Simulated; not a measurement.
Consider YbZn.

```
Zn Yb
1.0
     3.62900    0.00000    0.00000
     0.00000    3.62900    0.00000
     0.00000    0.00000    3.62900
Zn Yb
1 1
Direct
  0.50000 0.50000 0.50000
  0.00000 0.00000 0.00000
```

Space group Pm-3m; Hubbard U of 4.9 eV on Yb f only; the program warned that a starting moment wasn't kept; spin-polarised, but the moments vanished.

Method: DFT, PBE+U, PAW, plane waves, scalar-relativistic.

Q: Predict the valence pseudo-density and electron localisation function between the atoms.

A: Yb–Zn (3.14 Å): ρ at the midpoint is about 0.13 e/Å³; the ELF is about 0.15 at the midpoint (no shared electron pair shows on this line).

Q: Does the calculation give a band gap?

A: It has no gap at the Fermi level in this calculation.

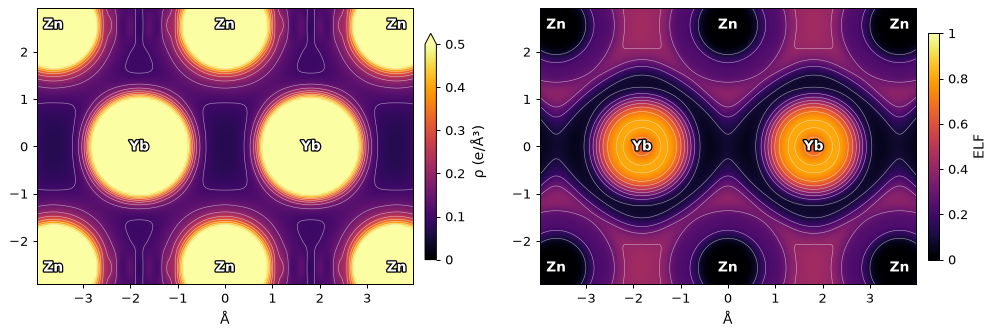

Computed valence pseudo-density and electron localisation function on the (101̄) plane of the conventional cell, in this order. 

The run behind this (2 atoms in its input) took 7.9 s on 2 threads of Arm Neoverse V1, with a peak memory of 0.41 GiB. The host was shared, so the time is rough. The program was a development build.
